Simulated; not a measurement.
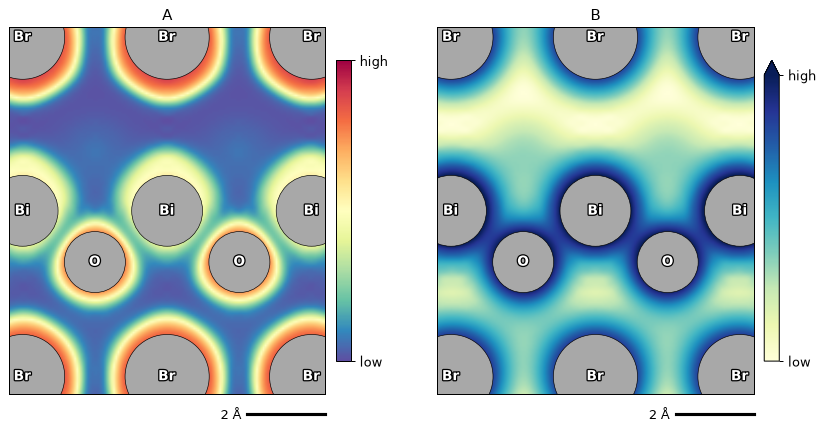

BiBrO: 2 fields on the (010) plane of the conventional cell, with unlabelled colour scales. Grey discs cover the atomic cores.

Space group P4/nmm; computed pressure about 7 GPa in this cell.

Computed with an electronic-structure code, DFT PBEsol, scalar-relativistic, plane waves, PAW.

```xyz
6
Lattice="3.7100 0.0000 0.0000 0.0000 3.7100 0.0000 0.0000 0.0000 8.7125" Properties=species:S:1:pos:R:3 pbc="T T T"
Bi    0.0000    1.8550    1.3165
Bi    1.8550    0.0000    7.3960
Br    0.0000    1.8550    5.7736
Br    1.8550    0.0000    2.9389
O     0.0000    0.0000    0.0000
O     1.8550    1.8550    0.0000
```

**The panels show electron localisation function and valence pseudo-density in some order. Assign them.**

Panel A: electron localisation function. Panel B: valence pseudo-density. From the grid: Bi–O (2.27 Å): ρ is about 0.52 e/Å³ halfway; the ELF peaks at about 0.85 in the valence shell of O, 0.6 Å from its nucleus, and drops to about 0.20 between the two atoms (no localised pair shows between them).

The PBEsol single point behind this (6 atoms in its input) needed 19 s (wall time) on 2 threads of Arm Neoverse N1, with a peak memory of 0.52 GiB. The host was shared with other jobs. The program was a development build.
